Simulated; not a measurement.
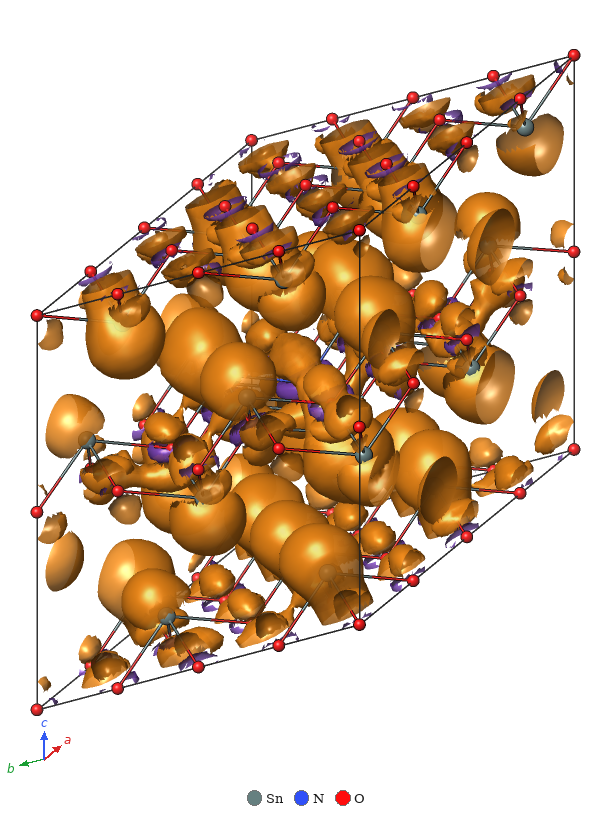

The picture shows: N on an oxygen site in SnO (64-site supercell, charge −1 at the neutral defect's positions). Change of density from the neutral defect, for each electron added, positive where density is gained: orange surfaces at +0.0015 and purple ones at −0.0015 1/Å³, in the supercell (defect at the centre) seen at an oblique angle (the regions close to the nuclei are left out). Cores are masked to 0.9 Å (Sn), 0.6 Å (N) and 0.6 Å (O).

Host space group Cmce; k mesh 1×1×1 (Γ alone, too coarse to place levels well against the band edges), Gaussian smearing of 0.05 eV; spin-polarised; the charge is compensated by a uniform background, with no correction for the cell's size. The host cell comes from a database of computed structures, not from a measurement. The defect started at one place with small seeded moments; other sites and spin states weren't tried.

Theory: DFT PBE, scalar-relativistic, plane waves, PAW.

In a PAW calculation such maps are meaningful between the atoms, not at the nuclei.

Q: Where does the charge come from or go?

A: The map is the change of the whole density, so it holds the host's screening as well as the carrier: under 10 % of it stands above the even share that like atoms far from the site hold, and about 15 % lies on the five atoms within 2.2 Å of the site, out of 64.
Shares are sums over atomic cells sized by the Bader volumes.
Neither charge state keeps a moment in this calculation; in the one with an odd electron count both spins share partly filled bands, which isn't shown to be the ground state.
The neutral cell has no gap at its Fermi level: its highest electrons sit in a partly filled band, so moments needn't be whole; PBE's narrow gaps, its spreading of carriers and the small cell can add to this.

Timing: 4 timed runs behind this (inputs of 64 atoms) took 5.8 to 87 s of wall time each, on 8 threads of Arm Neoverse V2. Launch command: `dft run input.yaml --threads 8 --pin off --max-ram 16384MiB --backend cpu --events-out ev --progress --plain --runs-dir out`. The machines were shared with other jobs. The program was a development build.
